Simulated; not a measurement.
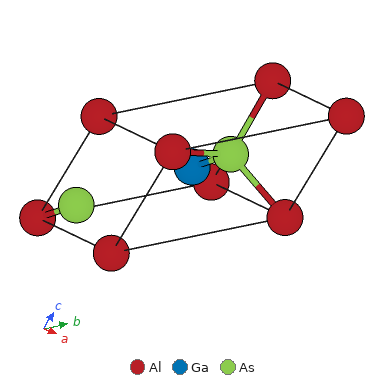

System: AlGaAs₂, space group R3m (No. 160). The picture shows the cell.

Structure:
```xyz
4
Lattice="2.0043 1.1572 6.5443 -2.0043 1.1572 6.5443 0.0000 -2.3143 6.5443" Properties=species:S:1:pos:R:3 pbc="T T T"
Al    0.0000    0.0000   19.6284
Ga    0.0000    0.0000    9.8191
As    0.0000    0.0000    2.4541
As    0.0000    0.0000   12.2724
```

How it was computed, with an electronic-structure code: all atoms of one element of a crystal moved along a line, all else fixed, by plane-wave density functional theory with PAW datasets, free energies less that of the undisturbed cell; scalar-relativistic. Level: PBEsol, no spin polarisation.

wave cutoff 420 eV; k mesh 12×12×12; occupations Gaussian; smearing width 0.05 eV; k shift (0, 0, 0) (mesh steps); start relaxed; moved element As; direction (−0.8162, −0.4713, 0.3342) (Cartesian unit vector).

Describe the result: the energy change against displacement. The displacement takes the values −0.500, −0.250, 0.000, 0.125, 0.375 Å.

The energy rises on both sides of the starting structure, which is therefore the lowest of these points. The energy change is 1.20 eV/cell at displacement −0.500 Å and 1.92 eV/cell at 0.375 Å; the lowest computed point is at displacement 0.000 Å (0.00 eV/cell).

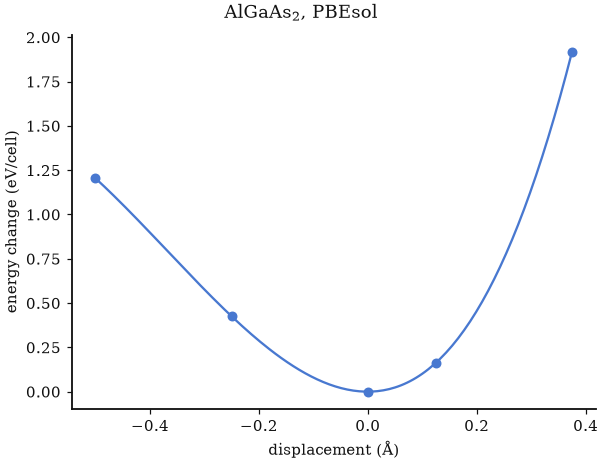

Limits of the calculation: gap closes along the scan on a mesh chosen for the insulator.

Timing: 5 of the runs behind this (PBEsol single point; inputs of 4 atoms) took 14 to 39 s of wall time each (median 32 s), on one thread of AMD EPYC 9R45 (Zen 5). Launch command: `dft run input.yaml --threads 1 --pin off --max-ram 2560MiB --backend cpu --events-out ev --progress --plain --runs-dir out`. The hosts were shared, and the program was a development build.
